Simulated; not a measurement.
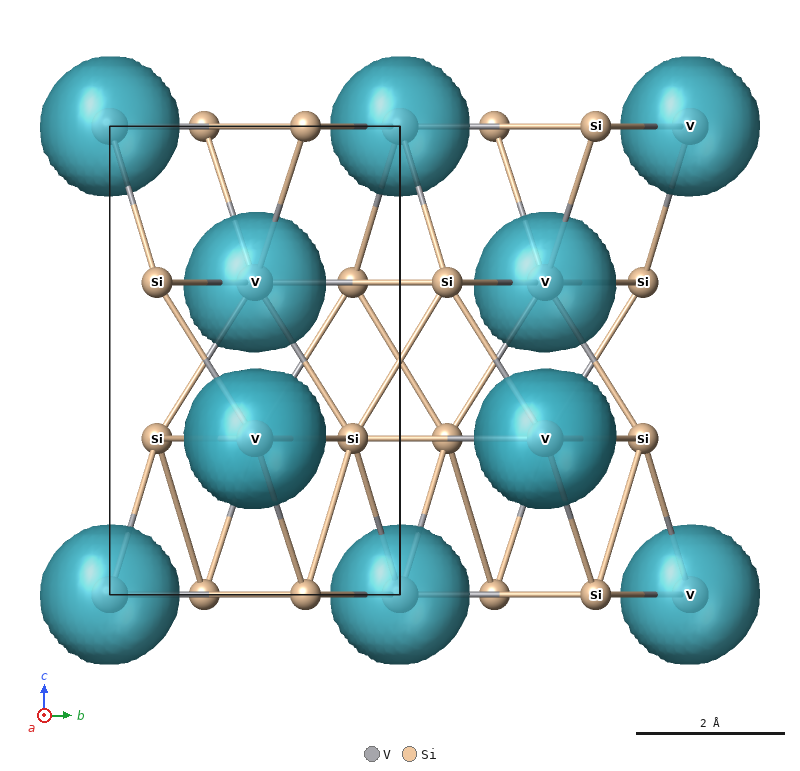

Figure 1: VSi2. Isosurface of the valence pseudo-density at 0.5 e/Å³ (cyan), seen along the a axis. Sticks mark near contacts.

Space group P6₄22; spin-polarised.

Level of theory: DFT r2SCAN, scalar-relativistic, plane waves, PAW.

In a PAW calculation such maps are meaningful between the atoms, not at the nuclei.

```xyz
9
Lattice="4.5292 0.0000 0.0000 -2.2646 3.9224 0.0000 0.0000 0.0000 6.3299" Properties=species:S:1:pos:R:3 pbc="T T T"
V     2.2646    0.0000    0.0000
V     1.1323    1.9612    4.2200
V    -1.1323    1.9612    2.1100
Si    0.0000    1.2771    0.0000
Si    3.4232    0.6385    4.2200
Si    1.1586    3.2839    2.1100
Si    2.2646    2.6454    0.0000
Si   -1.1586    3.2839    4.2200
Si    1.1060    0.6385    2.1100
```

Question: How is the density connected at this value?

Answer: At this value the density breaks into separate islands; it holds about 50 % of the electrons treated as valence (semicore included). It bridges none of the near contacts. It is pinched off along the sampled Si–Si (2.47 Å), V–Si (2.49 Å), Si–Si (2.55 Å) and V–Si (2.60 Å) contacts. On the grid the lowest density along these lines, outside the cores, is 0.43 e/Å³ (Si–Si, 2.47 Å), 0.37 e/Å³ (V–Si, 2.49 Å), 0.36 e/Å³ (Si–Si, 2.55 Å) and 0.33 e/Å³ (V–Si, 2.60 Å).

Question: Metal or insulator at this level of theory?

Answer: It has no gap at the Fermi level at this level of theory.

Timing: the r2SCAN cell relaxation behind this (9 atoms in its input) took 15 min of wall time on 2 threads of virtual AMD Turin (Zen 5), with a peak memory of 1.2 GiB. Command: `dft run input.yaml --threads 2 --pin off --max-ram 5120MiB --backend cpu --events-out ev --progress --plain --runs-dir out`. The host was shared, so the time is rough. The program was a development build.
